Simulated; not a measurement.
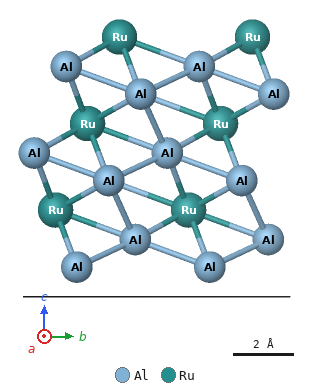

A slab of composition Al2Ru (cut from the I4/mmm phase), before the constrained relaxation. A ball-and-stick model of the 2 × 2 repeat of the cell, outlined in the plane, without the vacuum, seen along the a axis.

Case: clean slab, lower half held. The slab is the (1 0 1) face of Al2Ru. 4 atoms are held fixed.

The calculation used DFT r2SCAN, scalar-relativistic, plane waves, PAW.

The input:
```yaml
crystal:
  lattice:
    - [3.12182051, 0.0, 0.0]
    - [-1.560910255, 4.5017637688, 0.0]
    - [0.0, 0.0, 24.7862389771]
  atoms:
    - { symbol: Al, position: [0.7000790473, 0.4001580947, 0.3429322217] }
    - { symbol: Al, position: [0.4201447565, 0.8402895129, 0.3805217862] }
    - { symbol: Ru, position: [0.1202238038, 0.2404476076, 0.4207951588] }
    - { symbol: Al, position: [0.8203028512, 0.6406057023, 0.4610685314] }
    - { symbol: Al, position: [0.5403685603, 0.0807371206, 0.498658096] }
    - { symbol: Ru, position: [0.2404476076, 0.4808952152, 0.5389314686] }
    - { symbol: Al, position: [0.940526655, 0.8810533099, 0.5792048412] }
    - { symbol: Al, position: [0.6605923641, 0.3211847282, 0.6167944057] }
    - { symbol: Ru, position: [0.3606714114, 0.7213428229, 0.6570677783] }
basis:
  ecutwfc: 500
kpoints:
  mp_grid: { grid: [10, 7, 1] }
hamiltonian:
  xc: r2scan
scf:
  occupations: { method: gaussian, width: 0.1 }
output:
  forces: true
  eigenvalues: true
  write_density: true
  write_potential: true
  elf: true
  volumetric_format: npy
relax:
  adjacent_minimum: "off"
  f_tol: 0.03
  max_steps: 70
  constraints: [{ sites: [0, 1, 2, 3] }]
efield:
  axis: 3
  dipole_correction: true
  ramp_width: 0.04
```

Launched with:
```bash
dft run input.yaml --threads 2 --pin off --max-ram 5120MiB --backend cpu --events-out ev --progress --plain --runs-dir out
```

**Where does the constrained relaxation end?**

The atom that moves furthest is Ru9 (0.22 Å at 40° to the normal (−c side)). Largest moves by element: Ru 0.22 Å, Al 0.14 Å. The lattice vectors keep their values. Some distances before and after: Al8–Ru9 2.879 → 2.693 Å, Al7–Ru9 2.584 → 2.428 Å, Ru6–Al8 2.584 → 2.706 Å, Al7–Al8 2.689 → 2.747 Å. Bond angles that change, for instance: Al8–Ru9–Al8 121.3° → 130.2°, Al7–Ru9–Al8 105.7° → 112.3°, Al7–Ru9–Al8 58.7° → 64.6°. After 4 geometry steps the energy has fallen by 0.323 eV per cell of the calculation. The largest force component left free by the constraints goes from 2.2 to 0.013 eV/Å. The run took 12 min on 2 threads of Intel(R) Xeon(R) Processor @ 2.50GHz (Skylake/Cascade Lake), with other jobs on the host, peak memory 1.6 GiB.

The end point in the same view:

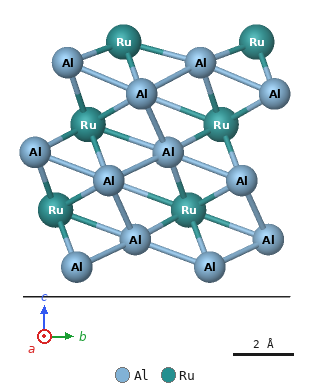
